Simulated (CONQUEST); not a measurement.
# Energy of HfN along an even scaling of the cell

System: HfN (P6₃/mmc, 8 atoms in the cell).
Method: Kohn-Sham DFT of a periodic cell, PBE, PseudoDojo NC PBE, no spin polarisation (CONQUEST 1.3).

The 7 runs differ only in the geometry, by an even scaling of the cell at fixed fractional positions. The structure derives from a Materials Project entry.

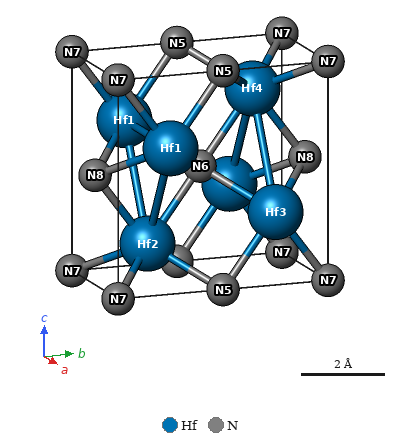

Figure 1. The structure of run 4 (ball-and-stick view of the cell of the calculation, seen slightly off an axis; atoms are numbered from 1 in the order of the input).

## Input of run 4
```
IO.Title HfN
IO.Coordinates coords.dat
IO.FractionalAtomicCoords T
IO.Iprint 2
IO.Iprint_init 1
General.NumberOfSpecies 2
General.PseudopotentialType hamann
AtomMove.TypeOfRun static
AtomMove.FullStress T
Grid.PointsAlongX 36
Grid.PointsAlongY 60
Grid.PointsAlongZ 60
DM.SolutionMethod diagon
Diag.MPMesh T
Diag.GammaCentred T
Diag.MPMeshX 9
Diag.MPMeshY 5
Diag.MPMeshZ 5
Diag.kT 0.00183747
minE.SCTolerance 1e-6
SC.MaxIters 100
IO.AtomChargeOutput T
%block ChemicalSpeciesLabel
1 178.490 Hf
2 14.010 N
%endblock
```

Command:
```bash
OMP_NUM_THREADS=1 Conquest
```

Lattice vectors (Å) and fractional positions of run 4:
```
   3.133908    0.000000    0.000000
   0.000000    5.416768    0.000000
   0.000000    0.000000    5.428088
Hf  0.000000  0.250000  0.666667
Hf  0.500000  0.250000  0.166667
Hf  0.000000  0.750000  0.333333
Hf  0.500000  0.750000  0.833333
N   0.000000  0.500000  0.000000
N   0.500000  0.500000  0.500000
N   0.000000  0.000000  0.000000
N   0.500000  0.000000  0.500000
```

Run 6 has the same physical settings and fractional positions; its lattice vectors (Å) are:
```
   3.175148    0.000000    0.000000
   0.000000    5.488049    0.000000
   0.000000    0.000000    5.499518
```

## Results, with one run withheld

| run | volume per atom (Å³) | free energy per atom, from the lowest run given (meV) | pressure (GPa) |
| --- | --- | --- | --- |
| 1 | 10.827 | 74.71 | 26.99 |
| 2 | 11.057 | 41.84 | 19.36 |
| 3 | 11.288 | 19.02 | 12.57 |
| 4 | 11.518 | 5.47 | 6.54 |
| 5 | 11.749 | 0.00 | 1.26 |
| 6 | 11.979 | ? | ? |
| 7 | 12.209 | 10.76 | −8.26 |

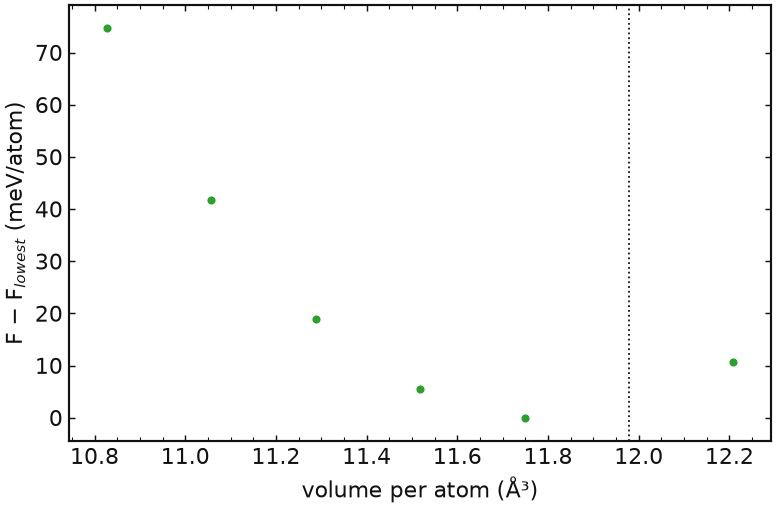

Figure 2. Free energy per atom of the runs given; the dotted line marks run 6.

Fit the runs given and predict run 6.

A cubic polynomial in V^(−2/3) (the Birch–Murnaghan form), fitted to the 6 runs given, misses them by at most 0.04 meV per atom. With x = V^(−2/3) − 0.19712 Å⁻², it reads F = 9.8238 + 4798.7 x + 5.7991e+05 x² + 4.3284e+05 x³ (meV per atom). At run 6 it gives 2.06 meV per atom, and the run itself gives 1.96. The slope of the fit gives a pressure −dF/dV of −3.82 GPa there, and the run prints −3.80 GPa. The fit has its minimum at 11.797 Å³ per atom, where V d²F/dV² gives 258 GPa. Cell shape and fractional positions are held, so this is the stiffness under even scaling; the relaxed bulk modulus wasn't computed.

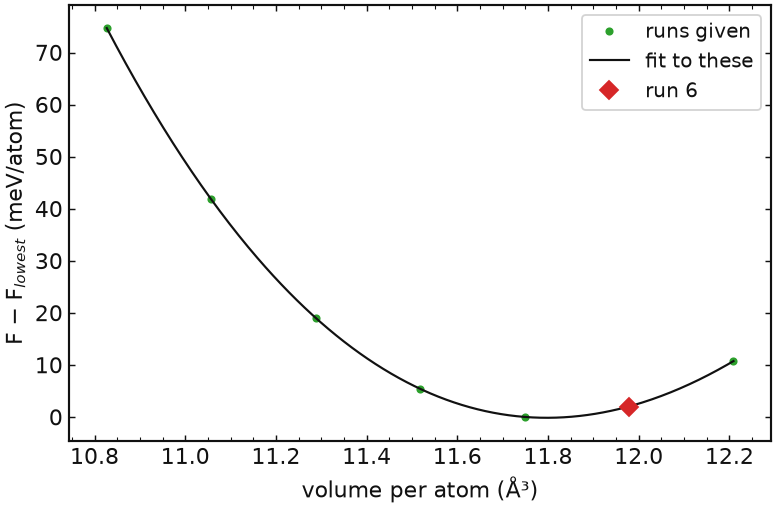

Figure 3. The fit and the withheld run.

## Some lines of the output (run 6)
```
[...]
          DFT Total Energy                 :      -267.560040825279600 Ha
          Free Energy (E-TS)               :      -267.562456147131172 Ha
          DFT Total Energy                 :      -267.558242571158928 Ha
          Free Energy (E-TS)               :      -267.561302247414233 Ha
          DFT Total Energy                 :      -267.560387291440520 Ha
          Free Energy (E-TS)               :      -267.561298679645517 Ha
          DFT Total Energy                 :      -267.560391114047547 Ha
          Free Energy (E-TS)               :      -267.561298184995678 Ha
          DFT Total Energy                 :      -267.560392262223388 Ha
          Free Energy (E-TS)               :      -267.561297786504156 Ha
          DFT Total Energy                 :      -267.560391943644731 Ha
      | Free Energy as E-TS      =      -267.561297786504156 Ha
      |* DFT total energy        =      -267.560391943644731 Ha
    force: Average pressure:     -3.79644243 GPa
```

Notes: Spin–orbit coupling is left out, which matters for Hf. With a small basis of atomic orbitals these values can differ much from converged plane-wave results.

Run times: 7 timed runs behind this (PBE equation of state) needed 3.3 to 3.7 min of wall time each (median 3.5 min), on one thread of Intel Xeon Platinum 8488C (Sapphire Rapids). The hosts were shared with other jobs.
